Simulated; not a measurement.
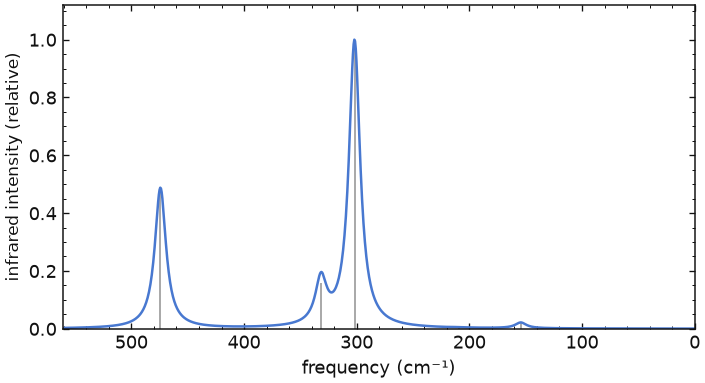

The plot gives the computed infrared spectrum of the zone-centre phonons. Lines are broadened by Lorentzians of 12 cm⁻¹ full width; the spectrum is scaled to its strongest line. These are zero-field (TO) frequencies; inactive modes don't show.

Computed with an electronic-structure code: perturbation theory at the zone centre of a relaxed insulator, optical modes (intensities summed over a level), dielectric tensors and Born charges, a negative frequency is imaginary, spin-unpolarised plane waves. Level: PBEsol.

**For which of these solids was it computed?**
A. SiOs, P2_13 (No. 198), 13.3 Å³/atom
B. CaCl₂, Pnnm (No. 58), 27.3 Å³/atom
C. BaLiF₃, Pm-3m (No. 221), 12.4 Å³/atom
D. CaYAlO₄, I4mm (No. 107), 11.1 Å³/atom

A, SiOs: strongest line at 301.9, highest clear line at 474.2 cm⁻¹. The others give: CaYAlO₄, strongest line at 371.7, highest clear line at 808.9 cm⁻¹; CaCl₂, strongest line at 219.1, highest clear line at 238.2 cm⁻¹; BaLiF₃, strongest line at 126.2, highest clear line at 383.9 cm⁻¹.

For SiOs, limits of the calculation: response not fully shown to be converged on the k mesh.

Run times: 4 timed runs behind this (PBEsol phonon) took 29 s to 13 min of wall time each, on 2 threads of AMD EPYC 7R13 (Zen 3). Launch command of the longest: `dft run input.yaml --threads 2 --pin off --max-ram 29491MiB --backend cpu --events-out ev --progress --plain --runs-dir out`. The hosts were shared with other jobs. The program was a development build.
